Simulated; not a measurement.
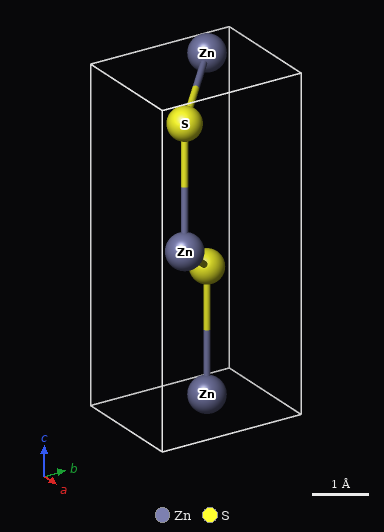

We look at a ball-and-stick model of the crystal slightly off an axis. Lines trace the edges of the conventional unit cell. Cell: a = 3.85 Å, b = 3.85 Å, c = 6.30 Å, α = 90.00°, β = 90.00°, γ = 120.00°.

Provenance: a structure as deposited in the Crystallography Open Database. Earlier steps of the study, as a rule a relaxation of our own, may have changed the cell and positions, so they can lie some per cent off the listed ones. It was run through an electronic-structure code as a DFT input.

Question: Explain the picture.

Answer: The formula is ZnS. Space group P6_3mc (No. 186), lattice primitive hexagonal. In terms of structure types, this is wurtzite. It has 4 atoms to the cell (2 Zn, 2 S). Each Zn atom is coordinated by four S in a tetrahedral arrangement at about 2.4 Å. S is linked to four Zn in a tetrahedral arrangement at about 2.4 Å. The bonds build a three-dimensional framework.

Computational set-up: unnamed code, DFT PBEsol, scalar-relativistic, plane waves, PAW, a basis cut at 420 eV, Brillouin-zone sampling on a 12×12×6 mesh, Gaussian smearing of 0.02 eV, no spin polarisation.

Question: Metal or not?

Answer: A semiconductor at this level, with a gap of 1.94 eV, direct.

Question: State the Bader charges by element.

Answer: Zn +0.86 e; S -0.86 e.

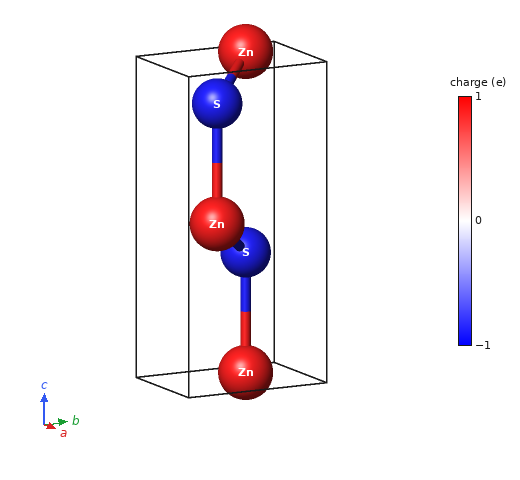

The atoms coloured by those charges. The run's cell of 4 atoms is drawn.

Question: Is this an equilibrium geometry for the method given?

Answer: No. All forces vanish to within 0.01 eV/Å. The pressure is -3.4 GPa, so the cell would contract.

Cost: the PBEsol single point behind this (4 atoms in its input) took 89 s (wall time) on one thread of Arm Neoverse V2, with a peak memory of 0.49 GiB. Launch command: `dft run input.yaml --threads 1 --pin off --max-ram 2560MiB --backend cpu --events-out ev --progress --plain --runs-dir out`. The host was shared with other jobs. The program was a development build.
